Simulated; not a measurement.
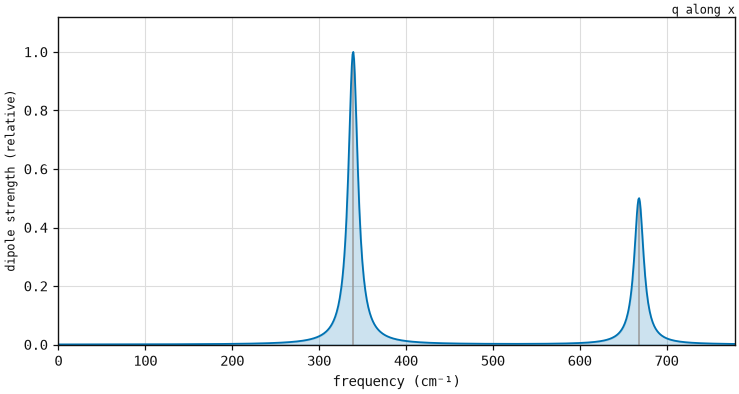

The plot gives the computed polar optical modes, transverse and longitudinal, approaching the zone centre along x. Lines are broadened by Lorentzians of 13 cm⁻¹ full width; the spectrum is scaled to its strongest line.

Calculation: optical phonons of an insulator on the approach to the zone centre along x, y and z with the field of polar modes, imaginary frequencies are negative; plane waves with PAW datasets. Level: LDA, no spin polarisation.

**For which of these solids was it computed?**
A. LiF, Fm-3m (No. 225), 7.5 Å³/atom
B. CaSe, Fm-3m (No. 225), 23.9 Å³/atom
C. LiH, Fm-3m (No. 225), 7.3 Å³/atom

A, LiF: strongest line at 339.2, highest clear line at 668.2 cm⁻¹. The others give: LiH, strongest line at 668.0, highest clear line at 1114.0 cm⁻¹; CaSe, strongest line at 198.2, highest clear line at 272.7 cm⁻¹.

For LiH, limits of the calculation: response not fully shown to be converged on the k mesh.

Run times: 3 timed runs behind this (LDA phonon) took 9.2 to 89 s of wall time each, on one thread (processor not recorded). Launch command: `dft run input.yaml --threads 1 --pin off --max-ram 1228MiB --backend cpu --events-out ev --progress --plain --runs-dir out`. The program was a development build.
